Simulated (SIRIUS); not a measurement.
System: GaAs, space group Pmm2 (No. 25).

The given structure:
```
CELL_PARAMETERS angstrom
2.67506 0.00000 0.00000
0.00000 5.26948 0.00000
0.00000 0.00000 2.82210
ATOMIC_POSITIONS crystal
As 0.00000 0.00000 0.00061
Ga 0.00000 0.50000 0.64939
```

Method: all-electron LAPW DFT, no spin polarisation; energies at scaled volumes of the given cell, shape and fractions fixed, counted from the fit's minimum, third-order Birch-Murnaghan fit (SIRIUS 7.12.0). Level: PBEsol.

- k mesh: 10×5×9
- occupations: Fermi–Dirac
- smearing width: 0.05 eV
- potentials: all electron FP LAPW
- program settings: basis apw+lo standard, gk cutoff 3.5 1/bohr, pw cutoff 20 1/bohr

Predict the energy against volume. The volume takes the values 18.70, 19.09, 19.49, 19.89, 20.29, 20.69, 21.08 Å³/atom.

A third-order Birch–Murnaghan fit gives V0 = 18.80 Å³/atom, B0 = 73 GPa and B′ = 4.7. The energy rises from 0.13 meV/atom at volume 18.70 Å³/atom to 50.89 meV/atom at 21.08 Å³/atom.

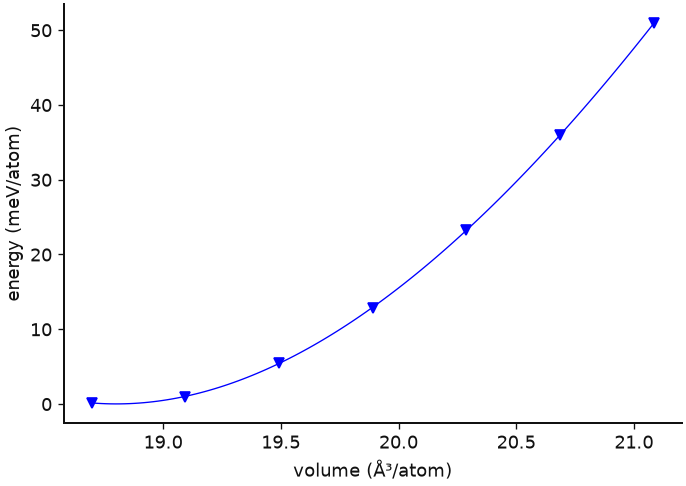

Limits of the calculation: the atomic fractions, and in a volume scan the shape, are frozen while scaling, which makes layered, chain and framework solids too stiff.

Timing: the PBEsol equation of state behind this (2 atoms in its input) took 6.8 min (wall time) on one thread of AMD EPYC 9R45 (Zen 5). The host was shared with other jobs, which can slow a run.
